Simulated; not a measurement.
## B13P14: single-point calculation (part 1 of 2)

- system: B13P14 (slab, 27 atoms in the cell)
- method: DFT PBEsol, scalar-relativistic, plane waves, PAW, no spin polarisation

The structure derives from an entry of the Crystallography Open Database. It belongs to a series of runs on one base structure; here: repeats removed: -2. Figures and captions count atoms from 1; the log counts them from 0 in places.

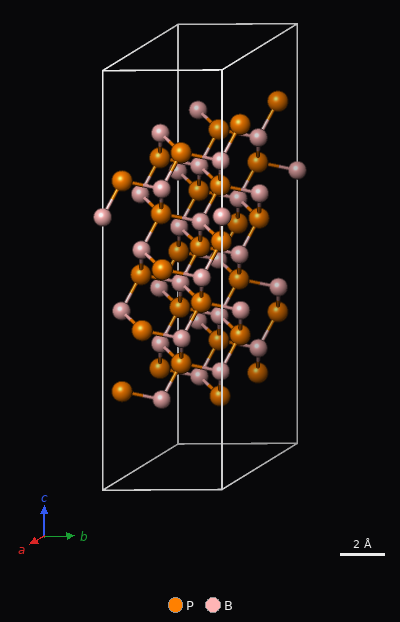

Fig. 1: The input geometry (ball-and-stick view of the 2 × 1 repeat of the cell, with the vacuum cut short, seen slightly off an axis). An atom can appear more than once, as a periodic image. Near neighbours in the periodic cell (some may lie outside the picture): P has 2 B at 1.96 Å; B has 3 P at 1.96 Å; P has 3 B at 1.96 Å; B has 4 P at 1.96 Å; P has 4 B at 1.96 Å.

**Results in brief**

| quantity | value |
| --- | --- |
| outcome | converged |
| electrons treated | 109 |
| free energy | −12348.9457 eV |
| work function, top face | 5.27 eV |
| work function, bottom face | 5.27 eV |
| Fermi energy | 2.102 eV |
| gap on the k-point mesh | none (metallic) |
| work function (upper face) | 5.27 eV |
| largest force (length of the vector) | 2.671 eV/Å |
| hardware | 2 threads of Intel Xeon (Granite Rapids), 32 GiB of memory available, shared host |
| wall time | 47 s (CPU time 93 s) |
| peak memory | 1.4 GiB |

**Remarks**

The program warns: the exchange-correlation potential is rough where the density is thin.

**The input**
```yaml
crystal:
  lattice:
    - [4.5201727882, 0.0, 0.0]
    - [-2.2600863941, 5.0537068122, 0.0]
    - [0.0, 0.0, 28.1396377118]
  atoms:
    - { symbol: P, position: [0.1, 0.7, 0.2665279517] }
    - { symbol: B, position: [0.7, 0.4, 0.28448734] }
    - { symbol: P, position: [0.8, 0.1, 0.3024467283] }
    - { symbol: B, position: [0.4, 0.8, 0.3204061167] }
    - { symbol: P, position: [0.5, 0.5, 0.338365505] }
    - { symbol: B, position: [0.1, 0.2, 0.3563248933] }
    - { symbol: P, position: [0.2, 0.9, 0.3742842817] }
    - { symbol: B, position: [0.8, 0.6, 0.39224367] }
    - { symbol: P, position: [0.9, 0.3, 0.4102030583] }
    - { symbol: B, position: [0.5, 0.0, 0.4281624467] }
    - { symbol: P, position: [0.6, 0.7, 0.446121835] }
    - { symbol: B, position: [0.2, 0.4, 0.4640812233] }
    - { symbol: P, position: [0.3, 0.1, 0.4820406117] }
    - { symbol: B, position: [0.9, 0.8, 0.5] }
    - { symbol: P, position: [0.0, 0.5, 0.5179593883] }
    - { symbol: B, position: [0.6, 0.2, 0.5359187767] }
    - { symbol: P, position: [0.7, 0.9, 0.553878165] }
    - { symbol: B, position: [0.3, 0.6, 0.5718375533] }
    - { symbol: P, position: [0.4, 0.3, 0.5897969417] }
    - { symbol: B, position: [0.0, 0.0, 0.60775633] }
    - { symbol: P, position: [0.1, 0.7, 0.6257157183] }
    - { symbol: B, position: [0.7, 0.4, 0.6436751067] }
    - { symbol: P, position: [0.8, 0.1, 0.661634495] }
    - { symbol: B, position: [0.4, 0.8, 0.6795938833] }
    - { symbol: P, position: [0.5, 0.5, 0.6975532717] }
    - { symbol: B, position: [0.1, 0.2, 0.71551266] }
    - { symbol: P, position: [0.2, 0.9, 0.7334720483] }
basis:
  ecutwfc: 420
kpoints:
  mp_grid: { grid: [7, 5, 1] }
hamiltonian:
  xc: pbesol
scf:
  occupations: { method: gaussian, width: 0.05 }
output:
  forces: true
  stress: true
  eigenvalues: true
  write_density: true
  write_potential: true
  elf: true
  volumetric_format: npy
efield:
  axis: 3
  dipole_correction: true
  ramp_width: 0.04
```

Command:
```bash
dft run input.yaml --threads 2 --pin off --max-ram 5120MiB --backend cpu --events-out ev --progress --plain --runs-dir out
```

**What the program printed**
```
Engine: dft, x86_64-unknown-linux-gnu
Pseudopotentials: kind: paw
Pseudopotential: P, paw, valence charge 5, recommended cutoff 420 eV (normal), P.paw
Pseudopotential: B, paw, valence charge 3, recommended cutoff 420 eV (normal), B.paw
Functional definition: PBEsol
  exchange = pbesol_x
  correlation = pbesol_c
Crystal: 27 atoms, lattice volume = 642.811 Å³
Basis set: ecut = 420 eV, 12625 PW (Γ), exchange–correlation on 64×80×384 points (8 copies of the dense FFT grid, shifted against one another)
Bands: 82, of which v1, the nominal top of the filled ones, is band 55 counted from 1 (54 counted from 0)
Symmetry: 1 space group operations
k-points: 18 of 35 (time reversal used)
Non-local potential: P, projectors of the file, l = 0: 2, l = 1: 2, l = 2: 2
Non-local potential: B, projectors of the file, l = 0: 2, l = 1: 2, l = 2: 1
PAW form: soft (Blöchl's): semilocal exchange-correlation on the pseudo side does not see the compensation charge
PAW frozen core: P, regenerated for the run's functional, and the local potential with it (the file was generated under x = pbe(κ = 0.804, μ = 0.2195149727645171), c = pbe(β = 0.06672455060314922))
PAW frozen core: B, regenerated for the run's functional, and the local potential with it (the file was generated under x = pbe(κ = 0.804, μ = 0.2195149727645171), c = pbe(β = 0.06672455060314922))
PAW one-centre angular grid: P, 110 points (default); XC on 64 Gauss nodes
PAW one-centre angular grid: B, 110 points (default); XC on 64 Gauss nodes
Initial density: superposition of atomic densities (neutral atoms: chi_scale 0, normalization atom), corrected by the library's trained network
Initial wavefunctions: pseudopotential atomic-orbital guess
Functional: x = pbesol(κ = 0.804, μ = 0.12345679012345678), c = pbesol(β = 0.046)
SCF iter   1: F=—  HF=-12349.021451 eV  |F-HF|=—  |Δ(HF+E_count)|=         —  Δρ=4.68e-3  dr2=4.61e-1  ethr=1.77e-3  p=0.000 e·Å  D=1.51e-13 V/Å  ΔV_dip=-0.00 eV  dr2_dipole=1.28e-4  V_vac-E_F(+/−)=5.28/5.28 eV  ⟨swp⟩=8.1  Hψ=8603  notcnv=0  defer=242
efield: sawtooth ramp at fractional position 0.9800 (placed from the atoms, in the widest stretch of the axis that holds none; the zero of the levels goes with the place), width 0.0400; the density the first Hamiltonian is built on has a dipole p = 0.000 e·Å; the dipole correction subtracts the counter field D = 1.51e-13 V/Å, which shifts the + side's vacuum level by -0.00 eV against the − side's; the planar-averaged density in the ramp window peaks in size at 1.1e-5 e/Å³
preconditioner: auto → LDOS  [insulator: Δε(μ)=0.058 eV  Ē_g=10.138 eV  σ=0.050 eV  W_gap=0.51  n_scr=100 (ndim 8)  ℏωp=15.3 eV  f_vac=0.432  D(μ)=8.60/eV (n_scr^D=42)  ε∞_Penn≈3.3  β→1.0]
SCF iter   2: F=—  HF=-12348.963731 eV  |F-HF|=—  |Δ(HF+E_count)|=   5.77e-2  Δρ=2.87e-3  dr2=8.12e-2  ethr=4.23e-4  p=0.000 e·Å  D=9.30e-5 V/Å  ΔV_dip=-0.00 eV  dr2_dipole=2.70e-4  V_vac-E_F(+/−)=5.25/5.25 eV  ⟨swp⟩=3.3  Hψ=2821  notcnv=0  defer=376
SCF iter   3: F=—  HF=-12348.950786 eV  |F-HF|=—  |Δ(HF+E_count)|=   1.29e-2  Δρ=1.32e-3  dr2=3.84e-2  ethr=7.45e-5  p=0.000 e·Å  D=1.54e-5 V/Å  ΔV_dip=-0.00 eV  dr2_dipole=8.12e-6  V_vac-E_F(+/−)=5.26/5.26 eV  ⟨swp⟩=2.0  Hψ=2166  notcnv=0  defer=376
SCF iter   4: F=—  HF=-12348.947361 eV  |F-HF|=—  |Δ(HF+E_count)|=   3.42e-3  Δρ=7.91e-4  dr2=1.26e-2  ethr=3.52e-5  p=0.000 e·Å  D=1.91e-5 V/Å  ΔV_dip=-0.00 eV  dr2_dipole=1.80e-6  V_vac-E_F(+/−)=5.27/5.27 eV  ⟨swp⟩=3.0  Hψ=2135  notcnv=0  defer=376
SCF iter   5: F=—  HF=-12348.946025 eV  |F-HF|=—  |Δ(HF+E_count)|=   1.34e-3  Δρ=4.56e-4  dr2=3.41e-3  ethr=1.15e-5  p=0.000 e·Å  D=2.35e-5 V/Å  ΔV_dip=-0.00 eV  dr2_dipole=5.24e-6  V_vac-E_F(+/−)=5.27/5.27 eV  ⟨swp⟩=2.6  Hψ=1813  notcnv=0  defer=376
SCF iter   6: F=—  HF=-12348.945595 eV  |F-HF|=—  |Δ(HF+E_count)|=   4.30e-4  Δρ=1.99e-4  dr2=4.62e-4  ethr=3.13e-6  p=0.000 e·Å  D=1.98e-5 V/Å  ΔV_dip=-0.00 eV  dr2_dipole=2.85e-6  V_vac-E_F(+/−)=5.27/5.27 eV  ⟨swp⟩=2.2  Hψ=1660  notcnv=0  defer=376
SCF iter   7: F=—  HF=-12348.945575 eV  |F-HF|=—  |Δ(HF+E_count)|=   1.97e-5  Δρ=7.32e-5  dr2=7.36e-5  ethr=4.24e-7  p=0.000 e·Å  D=2.09e-5 V/Å  ΔV_dip=-0.00 eV  dr2_dipole=1.23e-6  V_vac-E_F(+/−)=5.27/5.27 eV  ⟨swp⟩=2.2  Hψ=1858  notcnv=0  defer=376
SCF iter   8: F=—  HF=-12348.945720 eV  |F-HF|=—  |Δ(HF+E_count)|=   1.45e-4  Δρ=2.64e-5  dr2=1.02e-5  ethr=6.75e-8  p=0.000 e·Å  D=2.00e-5 V/Å  ΔV_dip=-0.00 eV  dr2_dipole=7.58e-7  V_vac-E_F(+/−)=5.27/5.27 eV  ⟨swp⟩=2.3  Hψ=2318  notcnv=0  defer=376
SCF iter   9: F=—  HF=-12348.945721 eV  |F-HF|=—  |Δ(HF+E_count)|=   7.72e-7  Δρ=1.21e-5  dr2=2.75e-6  ethr=9.40e-9  p=0.000 e·Å  D=1.90e-5 V/Å  ΔV_dip=-0.00 eV  dr2_dipole=3.94e-7  V_vac-E_F(+/−)=5.27/5.27 eV  ⟨swp⟩=2.1  Hψ=1950  notcnv=0  defer=376
SCF iter  10: F=—  HF=-12348.945721 eV  |F-HF|=—  |Δ(HF+E_count)|=   1.02e-7  Δρ=6.64e-6  dr2=7.77e-7  ethr=2.52e-9  p=0.000 e·Å  D=1.82e-5 V/Å  ΔV_dip=-0.00 eV  dr2_dipole=1.74e-7  V_vac-E_F(+/−)=5.27/5.27 eV  ⟨swp⟩=2.0  Hψ=1843  notcnv=0  defer=376
SCF iter  11: F=—  HF=-12348.945721 eV  |F-HF|=—  |Δ(HF+E_count)|=   9.50e-8  Δρ=3.43e-6  dr2=1.97e-7  ethr=7.13e-10  p=0.000 e·Å  D=1.77e-5 V/Å  ΔV_dip=-0.00 eV  dr2_dipole=6.78e-8  V_vac-E_F(+/−)=5.27/5.27 eV  ⟨swp⟩=2.1  Hψ=1916  notcnv=0  defer=376
SCF iter  12: F=-12348.945721 eV  HF=-12348.945721 eV  |F-HF|=2.00e-8  |Δ(HF+E_count)|=   8.63e-8  Δρ=1.80e-6  dr2=5.57e-8  ethr=9.17e-11  p=0.000 e·Å  D=1.74e-5 V/Å  ΔV_dip=-0.00 eV  dr2_dipole=1.77e-8  V_vac-E_F(+/−)=5.27/5.27 eV  ⟨swp⟩=24.8  Hψ=16009  notcnv=0
SCF 1 converged in 12 iterations: F = -12348.945721 eV  dr2 = 5.57e-8
  greatest PAW one-centre occupation: 0.806 electrons in one spin orbital (limit 2), on the P atom at site 0 (counted from 0), in its partial waves of l = 0
```

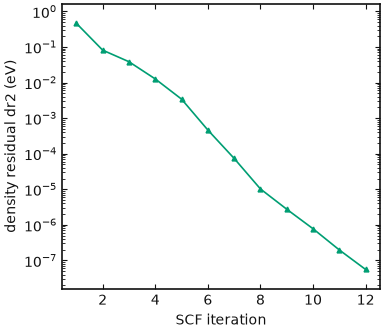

Fig. 2: Convergence of the self-consistent field: density residual dr2 against the SCF iteration. The residual falls at every step.

```
WARN: The output density's exchange-correlation potential varies sharply where the density is thin. Do not read a vacuum level from v_tot or v_xc, or from such a field of the output density. On a cell that repeats whose density bears no net charge and no dipole along the vacuum's axis use v_es (v_loc + v_h of the components); under efield.dipole_correction with no amplitude use v_es + v_field, which holds any external_charges[].barrier, or the levels of the report's work_function block, which leave it out; under a non-zero efield.amplitude the vacuum is tilted and has no level; on a cell that repeats and bears such a dipole with no correction it is tilted too, and efield.dipole_correction with no amplitude gives each side of its ramp a level where efield: is served; in a cell that repeats whose density bears a net charge (total_charge, or a fill off its count) it is curved and has none; of a slab under crystal.periodic whose density bears no net charge use v_es, which has a level on each side, short of where the two are joined; of another it falls or rises all the way out and has none; of a slab beside external_charges read slab_vacuum_level instead, which it has where they leave it neutral. The grid or the basis barely resolves most such structure, and the values can differ between equally converged runs; as a rule a tighter scf.convergence.dr2_threshold does not remove it. Where the density itself ripples (under the LDA too) a higher basis.ecutwfc lessens it. The files hold the spikes' plane waves up to the density's cutoff. Files: v_tot_of_output_density and the like, and their columns of v_z.tsv (output.write_potential); v_xc_of_output_density and the like, and their columns of v_comp_z.tsv (output.write_potential_components). Measured: with its Gaussian average of σ = 0.25 Å subtracted twice, the exchange-correlation potential is over 0.1 eV at 2 of the grid points where the equally averaged density (valence and model cores) is under 1e-3 e/Å³, and 0.120 eV at the most among them, at an averaged density of 2.1e-8 e/Å³. The input density's (outcome.potential() and, of a run that writes arrays, v_tot and v_xc) is over 0.1 eV, so measured, at 5 points of its own thin density, 0.107 eV at the most. See output.write_potential in the manual, Limitations
SCF converged after 12 iterations
Free energy (F): -12348.945721 eV
Harris-Foulkes:  -12348.945721 eV  (|F-HF|=2.00e-8)
Internal energy: -12348.934326 eV  (E = F + TS)
E sigma→0 (E₀):  -12348.940024 eV
Entropy (-TS):   -0.011395 eV (-0.422 meV/atom)
Fermi energy:    2.101906 eV
Dipole field:    D = -0.000083 V/Å  (p = -0.000293 e·Å, saw-weighted, corrected)
Work function:   Φ+ = 5.2727 eV   Φ− = 5.2704 eV
Levels:          The Fermi level and band energies are counted from a zero that moves with the ramp; work functions are not
--- Per-component energies (eV) ---
  E_band       = -492.869571
  E_kinetic    = 1627.031569
  E_local      = -57830.170935  (includes V_loc(G=0)·N_el)
  E_nonlocal   = 623.919909
  E_hartree    = 28289.182664
  E_xc         = -1273.924473
  E_vxc        = -1350.144275  (∫ρ·V_xc dr)
  E_paw        = -8738.786598  (= ΣΔE_a)
  E_vpaw       = -141.873441  (= ΣTr[D̂ρ^β])
  E_aug_tail   = 0.000009  (compensation charges beyond the density's cutoff)
  E_efield     = 0.000000  (sawtooth field / dipole correction)
  E_vefield    = 0.000000  (∫n·V_field dr)
  E_ewald      = 24952.976943
  E_core_change = 0.836587  (= ΣΔE_core)
  E_smearing   = -0.011395  (= −TS)
  E_closure    = 0.000000  (closes the sum)
  Σ components = -12348.945721   (vs F -12348.945721, Δ=0.00e0)
```
